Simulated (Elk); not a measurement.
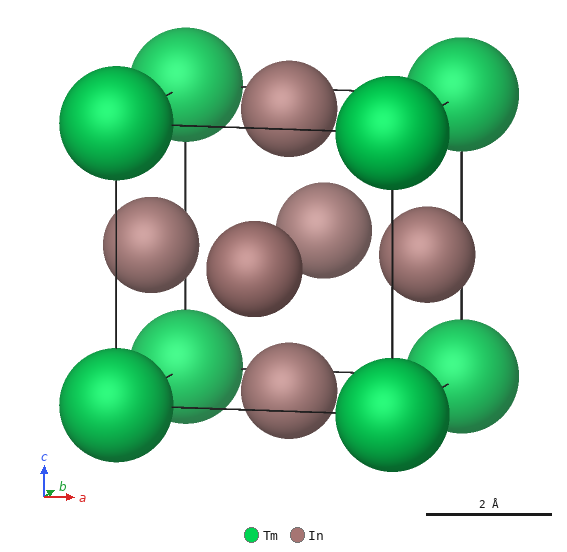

View slightly off an axis, drawn as a spheres-only model. The lines enclose the conventional unit cell; boundary atoms appear with their images.

Lattice: a = 4.585 Å, b = 4.585 Å, c = 4.585 Å, α = 90.00°, β = 90.00°, γ = 90.00°.

Q: Find the formula by counting the atoms in the cell.

A: TmIn$_{3}$. The cell holds 1 Tm, 3 In, counting shared atoms by their share.

Q: Name the space group.

A: Pm-3m (No. 221), with Tm on 1a and In on 3c.

Q: What structure family is shown?

A: Cu₃Au (L1₂) type.

The cell started as a structure listed in the Materials Project. Earlier steps of the study may have refined or changed the cell and positions. It was set up as input for a calculation with Elk.

The Elk run behind this (4 atoms in its input) was stopped at its time limit after 7.4 min of wall time on one thread of Arm Neoverse N1. The command was `OMP_NUM_THREADS=1 elk`. The host was shared with other jobs, which can slow a run.
